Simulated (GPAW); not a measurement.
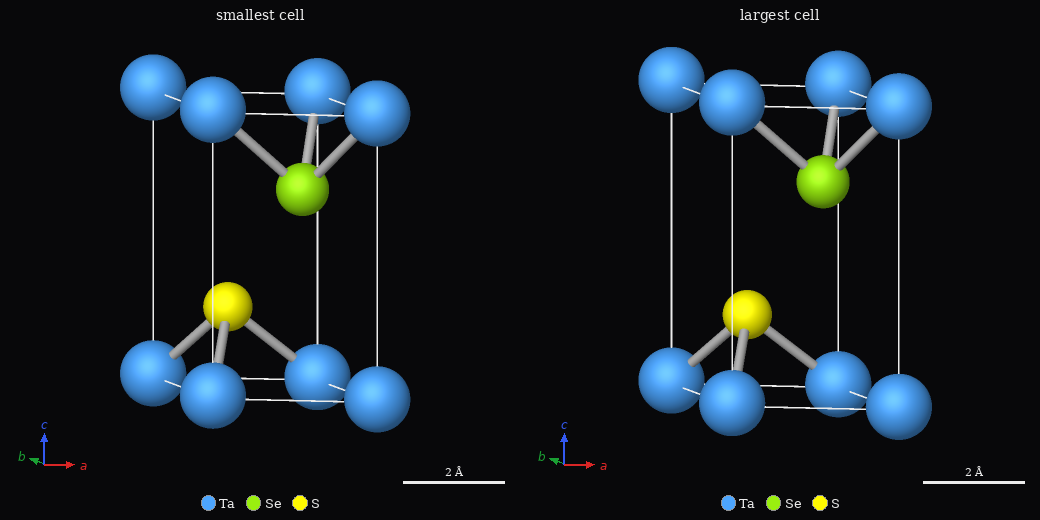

TaSeS, space group P3m1 (No. 156), relaxed (cell and atoms, zero pressure) with five choices of dispersion term on top of PBEsol; the smallest and the largest of the relaxed conventional cells are drawn to one scale (sticks follow a distance rule). The start was a structure listed in the Materials Project. It needn't be the stable form of this composition.

Alike in all runs: GPAW 26.7.0; functional PBEsol; potentials PAW data sets generated in the run's folder for this functional; cutoff 600 eV; k mesh 8 × 8 × 4 on the run's cell of 3 atoms; occupations fermi-dirac, width 0.05 eV; no spin polarisation; no spin-orbit coupling. All runs are metallic.

| level | volume (Å³/atom) | a (Å) | c (Å) |
| --- | --- | --- | --- |
| D4 | 19.12 | 3.350 | 5.900 |
| none | ? | ? | ? |
| D3(BJ) | 18.41 | 3.324 | 5.771 |
| D3(BJ)-ATM | 18.57 | 3.331 | 5.797 |
| D3 | 18.97 | 3.353 | 5.845 |

What does none give?

Volume 19.92 Å³/atom; a 3.373 Å; c 6.067 Å. That is the largest volume of all.

Order the levels by the relaxed volume, smallest first.

D3(BJ) (18.41 Å³/atom), D3(BJ)-ATM (18.57 Å³/atom), D3 (18.97 Å³/atom), D4 (19.12 Å³/atom), none (19.92 Å³/atom). Rows within a few tenths of a per cent can't be told apart.

Caveat: later steps reuse the first step's grids; an odd number of electrons without spin polarisation forces a metal, and a magnetic or distorted state may lie lower; the relaxed volumes lie -15 to -9 % from the starting cell; pairwise dispersion terms can overbind metals strongly; spin-orbit coupling is left out, which matters for Ta, if less for volumes and forces than for levels.

Run times: 5 timed runs behind this (inputs of 3 atoms) needed 4.8 to 9.1 min of wall time each (median 5.3 min), on one thread of Arm Neoverse V2. For example: PBEsol cell relaxation, 4.8 min; PBEsol+D3 cell relaxation, 5.3 min; PBEsol+D3(BJ) cell relaxation, 5.6 min; PBEsol+D4 cell relaxation, 9.1 min. This isn't a like-for-like benchmark. The hosts were shared with other jobs.
